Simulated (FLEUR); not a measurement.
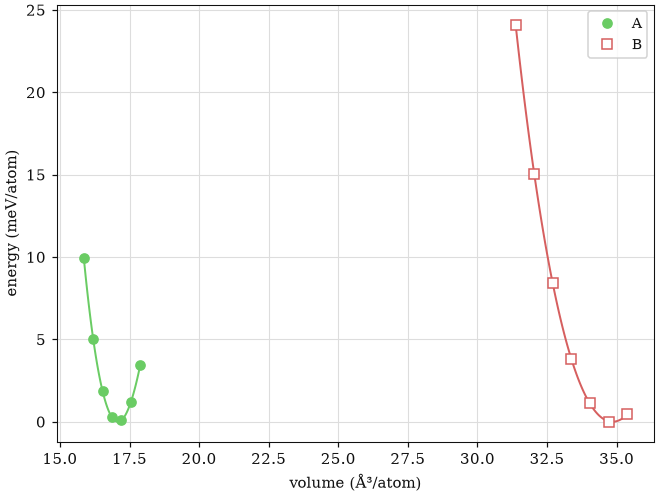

The figure compares two calculations of the energy against volume, each curve from its own zero. The first is for TlCl, space group Fm-3m (No. 225).

The cell holds 2 atoms.

Computed with FLEUR MaX-R8.1 (later development tree): all-electron LAPW DFT, no spin polarisation; energies at scaled volumes of the given cell, shape and fractions fixed, counted from the fit's minimum, third-order Birch-Murnaghan fit. Level: PBE.

k mesh 7×7×7; occupations Fermi–Dirac; smearing width 0.05 eV; potentials all electron; program settings basis FLAPW, kmax 3.8 1/bohr.

In the second, Tl is replaced by Li on all its sites, which gives LiCl in the same structure. The second calculation uses k mesh 9×9×9.

Question: Which of A and B is the second calculation, and what did the change do?

Answer: A. The equilibrium volume falls from 34.85 to 17.08 Å³/atom (−51 %) and the bulk modulus rises from 17.8 to 31.8 GPa (+79 %).

For TlCl, limits of the calculation: spin-orbit coupling left out, heavy elements.

V0 and the bulk modulus come from third-order Birch–Murnaghan fits.
